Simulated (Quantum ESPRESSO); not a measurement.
## Run report: Co, geometry relaxation

System: Co (2 atoms in the cell).
Method: Kohn-Sham DFT of a periodic cell, optB86b-vdW, PseudoDojo 0.4 SR PBE stringent, spin-polarised (Quantum ESPRESSO 7.5).

The structure derives from a Materials Project entry. The geometry was changed: volume scaled by 0.88.

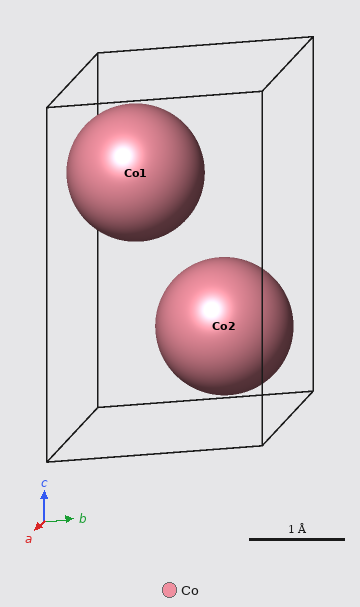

Fig. 1: The input geometry (spheres-only view of the cell of the calculation, seen slightly off an axis; atoms are numbered from 1 in the order of the input).

Results in brief

| quantity | value |
| --- | --- |
| outcome | converged |
| space group (tolerance 0.01 Å) | P6₃/mmc (194) |
| electrons treated | 34 |
| free energy | −8365.1397 eV |
| Fermi energy | 22.482 eV |
| gap on the k-point mesh | none (metallic) |
| net moment of the cell | 3.01 μB |
| integrated absolute moment | 3.13 μB |
| final volume | 18.73 Å³ |
| largest force (length of the vector) | under 0.001 eV/Å |
| hardware | 1 thread of INTEL XEON PLATINUM @ 2.10GHz (Emerald Rapids), 24 GiB of memory available, shared host |
| wall time | 74 s |
| peak memory | 0.11 GiB |

Remarks

Settings chosen away from the usual ones: diagonalization set to rmm-paro; startingwfc set to random; conv_thr set to 1e-06. Further notes kept with the run: potentials made for another functional. Points of doubt noted for this run: coarse mesh; potentials made for another functional. The k-point mesh is coarse for a cell of this size, so the results may not be converged.

Input
```
&CONTROL
  calculation = 'relax'
  prefix = 'pwscf'
  outdir = './tmp'
  pseudo_dir = './pseudo'
  tprnfor = .true.
  disk_io = 'low'
  nstep = 40
  forc_conv_thr = 0.0004
  etot_conv_thr = 1d-05
/
&SYSTEM
  ibrav = 0
  nat = 2
  ntyp = 1
  ecutwfc = 104
  nbnd = 28
  input_dft = 'vdw-df-ob86'
  occupations = 'smearing'
  smearing = 'gaussian'
  degauss = 0.01469973
  nspin = 2
  starting_magnetization(1) = 0.1176
/
&ELECTRONS
  conv_thr = 1d-06
  electron_maxstep = 120
  mixing_beta = 0.3
  diagonalization = 'rmm-paro'
  startingwfc = 'random'
/
&IONS
  ion_dynamics = 'bfgs'
/
ATOMIC_SPECIES
Co    58.9332 Co.upf
CELL_PARAMETERS angstrom
   2.3688778846    0.0000000000    0.0000000000
  -1.1844389423    2.0515084265    0.0000000000
   0.0000000000    0.0000000000    3.8533979186
ATOMIC_POSITIONS crystal
Co     0.6666666667    0.3333333333    0.7500000000
Co     0.3333333333    0.6666666667    0.2500000000
K_POINTS automatic
5 5 3 0 0 0
```

Launch command:
```bash
OMP_NUM_THREADS=1 pw.x -in pw.in > pw.out
```

Log
```
This program is part of the open-source Quantum ESPRESSO suite
     for quantum simulation of materials; please cite
         "P. Giannozzi et al., J. Phys.:Condens. Matter 21 395502 (2009);
         "P. Giannozzi et al., J. Phys.:Condens. Matter 29 465901 (2017);
         "P. Giannozzi et al., J. Chem. Phys. 152 154105 (2020);
          URL
     in publications or presentations arising from this work. More details at

     IMPORTANT: XC functional enforced from input :
     Exchange-correlation= VDW-DF-OB86
                           (   1   4  24   0   1   0   0)
     Any further DFT definition will be discarded
     Please, verify this is what you really want

     Message from routine setup:
     using ibrav=0 with symmetry is DISCOURAGED, use correct ibrav instead

     G-vector sticks info
     --------------------
     sticks:   dense  smooth     PW     G-vecs:    dense   smooth      PW
     Sum         583     583    163                18233    18233    2875

     Using Slab Decomposition

     bravais-lattice index     =            0
     lattice parameter (alat)  =       4.4765  a.u.
     unit-cell volume          =     126.3736 (a.u.)^3
     number of atoms/cell      =            2
     number of atomic types    =            1
     number of electrons       =        34.00
     number of Kohn-Sham states=           28
     kinetic-energy cutoff     =     104.0000  Ry
     charge density cutoff     =     416.0000  Ry
     scf convergence threshold =      1.0E-06
     mixing beta               =       0.3000
     number of iterations used =            8  plain     mixing
     energy convergence thresh.=      1.0E-05
     force convergence thresh. =      4.0E-04
     Exchange-correlation= VDW-DF-OB86
                           (   1   4  24   0   1   0   0)
     nstep                     =           40

     celldm(1)=   4.476530  celldm(2)=   0.000000  celldm(3)=   0.000000
     celldm(4)=   0.000000  celldm(5)=   0.000000  celldm(6)=   0.000000

     crystal axes: (cart. coord. in units of alat)
               a(1) = (   1.000000   0.000000   0.000000 )
               a(2) = (  -0.500000   0.866025   0.000000 )
               a(3) = (   0.000000   0.000000   1.626676 )

     reciprocal axes: (cart. coord. in units 2 pi/alat)
               b(1) = (  1.000000  0.577350 -0.000000 )
               b(2) = (  0.000000  1.154701  0.000000 )
               b(3) = (  0.000000 -0.000000  0.614750 )

     PseudoPot. # 1 for Co read from file:
     Co.upf
     Pseudo is Norm-conserving + core correction, Zval = 17.0
     Generated using ONCVPSP code by D. R. Hamann
     Using radial grid of 1388 points,  6 beta functions with:
                l(1) =   0
                l(2) =   0
                l(3) =   1
                l(4) =   1
                l(5) =   2
                l(6) =   2

     atomic species   valence    mass     pseudopotential
     Co               17.00    58.93320     Co( 1.00)

     Starting magnetic structure
     atomic species   magnetization
     Co              0.118

     24 Sym. Ops., with inversion, found (12 have fractional translation)

   Cartesian axes

     site n.     atom                  positions (alat units)
         1        Co     tau(   1) = (   0.5000000   0.2886751   1.2200074  )
         2        Co     tau(   2) = (  -0.0000000   0.5773503   0.4066691  )

     number of k points=    10  Gaussian smearing, width (Ry)=  0.0147
                       cart. coord. in units 2pi/alat
        k(    1) = (   0.0000000   0.0000000   0.0000000), wk =   0.0133333
        k(    2) = (   0.0000000   0.0000000   0.2049168), wk =   0.0266667
        k(    3) = (   0.0000000   0.2309401   0.0000000), wk =   0.0800000
        k(    4) = (   0.0000000   0.2309401   0.2049168), wk =   0.1600000
        k(    5) = (   0.0000000   0.4618802   0.0000000), wk =   0.0800000
        k(    6) = (   0.0000000   0.4618802   0.2049168), wk =   0.1600000
        k(    7) = (   0.2000000   0.3464102   0.0000000), wk =   0.0800000
        k(    8) = (   0.2000000   0.3464102   0.2049168), wk =   0.1600000
        k(    9) = (   0.2000000   0.5773503   0.0000000), wk =   0.0800000
        k(   10) = (   0.2000000   0.5773503   0.2049168), wk =   0.1600000

     Dense  grid:    18233 G-vectors     FFT dimensions: (  30,  30,  48)

     Generating pointlists ...
     new r_m :   0.4114 (alat units)  1.8418 (a.u.) for type    1

     Initial potential from superposition of free atoms

     starting charge      33.9994, renormalised to      34.0000

     %%%%%%%%%%%%%%%%%%%%%%%%%%%%%%%%%%%%%%%%%%%%%%%%%%%%%%%%%%%%%%%%%%%%%%%%
     %                                                                      %
     % You are using vdW-DF, which was implemented by the Thonhauser group. %
     % Please cite the following two papers that made this development      %
     % possible and the two reviews that describe the various versions:     %
     %                                                                      %
     %   T. Thonhauser et al., PRL 115, 136402 (2015).                      %
     %   T. Thonhauser et al., PRB 76, 125112 (2007).                       %
     %   K. Berland et al., Rep. Prog. Phys. 78, 066501 (2015).             %
     %   D.C. Langreth et al., J. Phys.: Condens. Matter 21, 084203 (2009). %
     %                                                                      %
     % If you are calculating stress with vdW-DF, please also cite:         %
     %                                                                      %
     %   R. Sabatini et al., J. Phys.: Condens. Matter 24, 424209 (2012).   %
     %   C.M. Frostenson et al., Electr. Struct. 4, 014001 (2022).          %
     %                                                                      %
     %%%%%%%%%%%%%%%%%%%%%%%%%%%%%%%%%%%%%%%%%%%%%%%%%%%%%%%%%%%%%%%%%%%%%%%%

     %%%%%%%%%%%%%%%%%%%%%%%%%%%%%%%%%%%%%%%%%%%%%%%%%%%%%%%%%%%%%%%%%%%%%%%%
     %                                                                      %
     %  vdW-DF NEWS:                                                        %
     %                                                                      %
     %  * vdW-DF3 is now available. DOI: 10.1021/acs.jctc.0c00471           %
     %    use with input_dft = 'vdW-DF3-opt1' or 'vdW-DF3-opt2'             %
     %                                                                      %
     %  * Unscreened and range-separated hybrid vdW-DF-cx functionals       %
     %    DOI: 10.1063/1.4986522 and 10.1088/1361-648X/ac2ad2               %
     %    use with input_dft = 'vdW-DF-cx0'    and 'vdW-DF-ahcx'            %
     %  * Unscreened and range-separated hybrid vdW-DF2-b86r functionals    %
     %    DOI: 10.1063/1.4986522 and DOI: 10.1103/PhysRevX.12.041003        %
     %    use with input_dft = 'vdW-DF2-br0' and 'vdW-DF2-ahbr'             %
     %                                                                      %
     %%%%%%%%%%%%%%%%%%%%%%%%%%%%%%%%%%%%%%%%%%%%%%%%%%%%%%%%%%%%%%%%%%%%%%%%

     Starting wfcs are random

     Self-consistent Calculation

     iteration #  1     ecut=   104.00 Ry     beta= 0.30
     ParO style diagonalization
     ethr =  1.00E-02,  avg # of iterations = 12.8

     Threshold (ethr) on eigenvalues was too large:
     Diagonalizing with lowered threshold

     ParO style diagonalization
     ethr =  3.18E-04,  avg # of iterations =  2.0

     total energy              =    -614.80437606 Ry
     estimated scf accuracy    <       0.10754838 Ry

     total magnetization       =     3.09 Bohr mag/cell
     absolute magnetization    =     3.13 Bohr mag/cell

     iteration #  2     ecut=   104.00 Ry     beta= 0.30
     RMM-DIIS diagonalization
     ethr =  3.16E-04,  avg # of iterations =  2.5

     total energy              =    -614.82187794 Ry
     estimated scf accuracy    <       0.01267124 Ry

     total magnetization       =     3.12 Bohr mag/cell
     absolute magnetization    =     3.14 Bohr mag/cell

     iteration #  3     ecut=   104.00 Ry     beta= 0.30
     RMM-DIIS diagonalization
     ethr =  3.73E-05,  avg # of iterations =  2.9

     total energy              =    -614.82530873 Ry
     estimated scf accuracy    <       0.00589650 Ry

     total magnetization       =     3.09 Bohr mag/cell
     absolute magnetization    =     3.12 Bohr mag/cell

     iteration #  4     ecut=   104.00 Ry     beta= 0.30
     RMM-DIIS diagonalization
     ethr =  1.73E-05,  avg # of iterations =  2.5

     total energy              =    -614.82561035 Ry
     estimated scf accuracy    <       0.00286023 Ry

     total magnetization       =     3.02 Bohr mag/cell
     absolute magnetization    =     3.11 Bohr mag/cell

     iteration #  5     ecut=   104.00 Ry     beta= 0.30
     RMM-DIIS diagonalization
     ethr =  8.41E-06,  avg # of iterations =  2.5

     total energy              =    -614.82635374 Ry
     estimated scf accuracy    <       0.00027901 Ry

     total magnetization       =     3.02 Bohr mag/cell
     absolute magnetization    =     3.11 Bohr mag/cell

     iteration #  6     ecut=   104.00 Ry     beta= 0.30
     ParO style diagonalization
     ethr =  8.21E-07,  avg # of iterations =  3.9

     total energy              =    -614.82642229 Ry
     estimated scf accuracy    <       0.00000422 Ry

     total magnetization       =     3.01 Bohr mag/cell
     absolute magnetization    =     3.12 Bohr mag/cell

     iteration #  7     ecut=   104.00 Ry     beta= 0.30
     RMM-DIIS diagonalization
     ethr =  1.24E-08,  avg # of iterations =  2.5

     total energy              =    -614.82642524 Ry
     estimated scf accuracy    <       0.00000226 Ry

     total magnetization       =     3.01 Bohr mag/cell
     absolute magnetization    =     3.12 Bohr mag/cell

     iteration #  8     ecut=   104.00 Ry     beta= 0.30
     RMM-DIIS diagonalization
     ethr =  6.66E-09,  avg # of iterations =  3.0

     total energy              =    -614.82642645 Ry
     estimated scf accuracy    <       0.00000277 Ry

     total magnetization       =     3.01 Bohr mag/cell
     absolute magnetization    =     3.12 Bohr mag/cell

     iteration #  9     ecut=   104.00 Ry     beta= 0.30
     RMM-DIIS diagonalization
     ethr =  6.66E-09,  avg # of iterations =  2.5
```

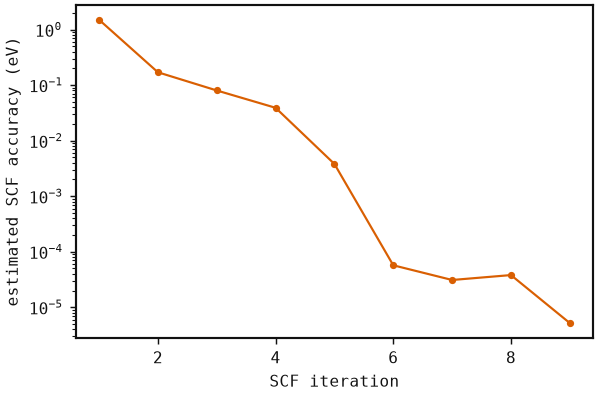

Fig. 2: Convergence of the self-consistent field: estimated SCF accuracy against the iteration. The field takes 9 iterations in all.

```
     Magnetic moment per site  (integrated on atomic sphere of radius R)
     atom   1 (R=0.411)  charge= 15.5063  magn=  1.5308
     atom   2 (R=0.411)  charge= 15.5063  magn=  1.5308

     End of self-consistent calculation

 ------ SPIN UP ------------

          k = 0.0000 0.0000 0.0000 (  2297 PWs)   bands (ev):

   -73.1821 -73.0733 -36.8928 -36.3640 -36.3640 -36.3332 -36.2867 -36.2867
    12.6375  16.5272  19.5803  19.6562  19.6562  20.0569  20.0569  20.4804
    20.4804  21.8654  21.8654  22.2649  30.2205  45.6492  49.1353  49.1533
    49.8526  49.8526  50.9653  50.9653

          k = 0.0000 0.0000 0.2049 (  2292 PWs)   bands (ev):

   -73.1550 -73.1006 -36.7550 -36.4752 -36.3447 -36.3447 -36.3060 -36.3060
    13.8330  16.1250  19.2841  19.5067  19.5067  19.7559  19.7559  19.7788
    21.0939  21.0939  21.7413  21.7413  35.1328  43.1253  46.1618  47.3706
    50.7214  50.7214  51.2101  51.2101

          k = 0.0000 0.2309 0.0000 (  2259 PWs)   bands (ev):

   -73.1489 -73.0584 -36.8255 -36.5080 -36.4328 -36.4089 -36.3610 -36.3107
    14.1353  17.3029  18.8743  18.9262  19.6855  20.0534  20.2812  20.4299
    20.4364  20.7457  22.0214  26.3612  30.4353  39.0840  43.8389  45.4077
    46.2192  49.1820  51.0165  53.5606

          k = 0.0000 0.2309 0.2049 (  2266 PWs)   bands (ev):

   -73.1264 -73.0811 -36.7362 -36.5477 -36.4616 -36.3844 -36.3841 -36.3354
    15.1474  17.1358  18.3564  19.0171  19.2175  19.8611  20.0067  20.3822
    21.0599  21.2975  21.7770  23.2410  36.0209  40.0508  42.4804  44.4659
    45.2734  47.0767  48.9985  49.1234

          k = 0.0000 0.4619 0.0000 (  2264 PWs)   bands (ev):

   -73.0885 -73.0408 -36.7447 -36.6829 -36.6592 -36.4776 -36.4395 -36.3530
    16.6843  17.1554  17.4015  19.3161  19.5072  19.7567  20.0087  21.8688
    22.0388  22.1400  22.7127  29.0459  31.5503  33.4320  38.7714  39.5729
    40.3687  46.7403  47.6173  50.8008

          k = 0.0000 0.4619 0.2049 (  2266 PWs)   bands (ev):

   -73.0765 -73.0527 -36.8072 -36.7473 -36.5355 -36.4466 -36.4353 -36.3843
    16.4891  17.0605  17.9842  18.4215  20.0415  20.2828  21.2648  21.9551
    21.9555  21.9915  22.1127  25.4990  32.0861  34.2740  39.6536  41.4027
    43.9529  45.8772  46.1348  47.7041

          k = 0.2000 0.3464 0.0000 (  2261 PWs)   bands (ev):

   -73.1013 -73.0429 -36.7170 -36.6343 -36.6276 -36.4701 -36.4177 -36.3948
    16.4854  17.8023  17.9538  18.1337  19.2932  19.8267  20.0514  20.8395
    21.7491  21.9868  22.5438  30.2472  31.2643  34.8221  35.6445  42.4554
    43.5527  45.0643  45.9881  53.9087

          k = 0.2000 0.3464 0.2049 (  2254 PWs)   bands (ev):

   -73.0867 -73.0575 -36.7486 -36.6848 -36.5215 -36.4978 -36.4149 -36.3937
    16.8155  17.4487  18.4305  18.5149  19.3652  19.4310  20.0267  20.9375
    21.5997  22.0739  22.8508  25.3404  35.9115  36.4874  37.5982  39.8234
    39.9070  46.6245  50.0014  51.7027

          k = 0.2000 0.5774 0.0000 (  2264 PWs)   bands (ev):

   -73.0636 -73.0416 -36.7397 -36.6530 -36.6073 -36.5664 -36.4952 -36.4545
    17.3462  17.5446  17.6579  18.8471  19.2251  19.5029  20.2965  21.7929
    21.9399  22.0504  25.9267  27.6411  33.0540  34.8899  35.2744  37.2164
    39.3944  41.7342  44.1751  54.1961

          k = 0.2000 0.5774 0.2049 (  2271 PWs)   bands (ev):

   -73.0580 -73.0470 -36.7845 -36.7447 -36.5910 -36.5184 -36.4595 -36.4165
    17.1137  17.6928  18.1197  18.7482  18.9077  19.9656  20.5954  21.0988
    21.8603  22.1573  26.4969  27.4181  31.8877  32.1108  35.0046  38.0322
    42.6019  43.9673  49.3446  51.5194

 ------ SPIN DOWN ----------

          k = 0.0000 0.0000 0.0000 (  2297 PWs)   bands (ev):

   -71.5737 -71.4603 -35.2424 -34.7214 -34.7214 -34.6506 -34.6407 -34.6407
    12.7502  17.3873  20.9903  21.0923  21.0923  21.5399  21.5399  22.1065
    22.1065  22.3597  23.5976  23.5976  31.1425  45.6116  49.1391  49.1745
    50.2280  50.2280  51.3607  51.3607

          k = 0.0000 0.0000 0.2049 (  2292 PWs)   bands (ev):

   -71.5455 -71.4888 -35.0969 -34.8010 -34.7013 -34.7013 -34.6609 -34.6609
    13.9591  16.5713  20.5963  20.6157  20.9508  20.9508  21.2188  21.2188
    22.7547  22.7547  23.4612  23.4612  35.7434  43.3715  46.2420  47.3488
    51.0142  51.0142  51.5267  51.5267

          k = 0.0000 0.2309 0.0000 (  2259 PWs)   bands (ev):

   -71.5391 -71.4448 -35.1709 -34.8739 -34.7952 -34.7687 -34.6798 -34.6658
    14.2672  18.2695  19.9836  20.1562  21.0832  21.6298  21.7360  21.8961
    21.9293  22.2774  23.7742  27.2200  31.2516  39.5321  44.1858  45.6999
    46.4484  49.2082  51.3131  53.8754

          k = 0.0000 0.2309 0.2049 (  2266 PWs)   bands (ev):

   -71.5156 -71.4684 -35.0808 -34.8966 -34.8203 -34.7431 -34.7245 -34.6916
    15.3258  17.6507  19.5322  20.3416  20.5543  21.1861  21.5169  21.8900
    22.6767  22.8814  23.4906  24.6248  36.5692  40.4750  42.8369  44.7534
    45.6374  47.3406  49.2089  49.5065

          k = 0.0000 0.4619 0.0000 (  2264 PWs)   bands (ev):

   -71.4760 -71.4264 -35.1247 -35.0339 -35.0196 -34.8410 -34.7624 -34.7101
    17.2861  18.2398  18.5295  20.1154  21.0264  21.1420  21.3557  23.4992
    23.6779  23.9055  24.0508  29.7545  32.1948  33.9713  39.2839  39.8073
    40.8680  46.7790  48.0685  51.1053

          k = 0.0000 0.4619 0.2049 (  2266 PWs)   bands (ev):

   -71.4636 -71.4388 -35.1794 -35.1196 -34.8751 -34.8085 -34.7653 -34.7430
    17.3104  17.9938  19.1221  19.6523  21.4296  21.5959  22.5743  22.9120
    23.5949  23.6098  23.7819  26.3109  32.8702  34.8872  40.0619  41.7065
    44.1858  46.2483  46.4508  48.0925

          k = 0.2000 0.3464 0.0000 (  2261 PWs)   bands (ev):

   -71.4894 -71.4285 -35.0557 -35.0081 -35.0002 -34.8336 -34.7544 -34.7394
    16.7570  18.9228  19.0393  19.2822  20.7451  21.1720  21.5119  22.3584
    23.3358  23.7348  24.0167  30.9860  31.8842  35.3646  36.1042  42.7144
    43.9842  45.4731  46.3193  54.2108

          k = 0.2000 0.3464 0.2049 (  2254 PWs)   bands (ev):

   -71.4742 -71.4438 -35.1087 -35.0527 -34.8705 -34.8545 -34.7738 -34.7312
    17.3105  18.3994  19.5407  19.6139  20.5994  20.7718  21.5210  22.5122
    23.2067  23.7137  24.2959  26.3278  36.4610  37.0441  38.0514  40.1999
    40.3967  46.8932  50.2530  51.9970

          k = 0.2000 0.5774 0.0000 (  2264 PWs)   bands (ev):

   -71.4500 -71.4271 -35.1192 -35.0272 -34.9396 -34.9353 -34.8211 -34.8174
    18.5295  18.5316  18.6143  19.6653  20.6576  20.8699  21.6911  23.3886
    23.6768  23.6826  26.8663  28.5200  33.5435  35.4252  35.6957  37.8381
    39.8333  42.0877  44.5189  54.5407

          k = 0.2000 0.5774 0.2049 (  2271 PWs)   bands (ev):

   -71.4443 -71.4328 -35.1569 -35.1151 -34.9529 -34.8775 -34.8013 -34.7543
    18.1480  18.6799  19.3053  19.8438  20.2263  21.0807  22.0078  22.7153
    23.4812  23.8120  27.3024  28.1929  32.6210  32.8630  35.5166  38.5213
    42.9186  44.2940  49.6178  51.8073

     the Fermi energy is    22.4817 ev

!    total energy              =    -614.82642664 Ry
     estimated scf accuracy    <       0.00000038 Ry
     smearing contrib. (-TS)   =      -0.00258783 Ry
     internal energy E=F+TS    =    -614.82383881 Ry

     The total energy is F=E-TS. E is the sum of the following terms:
     one-electron contribution =    -225.58427916 Ry
     hartree contribution      =     141.62673831 Ry
     xc contribution           =    -111.74498021 Ry
     ewald contribution        =    -419.12131775 Ry

     total magnetization       =     3.01 Bohr mag/cell
     absolute magnetization    =     3.13 Bohr mag/cell

     convergence has been achieved in   9 iterations

     Forces acting on atoms (cartesian axes, Ry/au):

     atom    1 type  1   force =     0.00000000    0.00000000    0.00000000
     atom    2 type  1   force =     0.00000000    0.00000000    0.00000000

     Total force =     0.000000     Total SCF correction =     0.000000

     BFGS Geometry Optimization
     Energy error            =      0.0E+00 Ry
     Gradient error          =      0.0E+00 Ry/Bohr

     bfgs converged in   1 scf cycles and   0 bfgs steps
     (criteria: energy <  1.0E-05 Ry, force <  4.0E-04 Ry/Bohr)

     End of BFGS Geometry Optimization

     Final energy             =    -614.8264266410 Ry
Begin final coordinates

ATOMIC_POSITIONS (crystal)
Co               0.6666666667        0.3333333333        0.7500000000
Co               0.3333333333        0.6666666667        0.2500000000
End final coordinates

=------------------------------------------------------------------------------=
   JOB DONE.
=------------------------------------------------------------------------------=
```
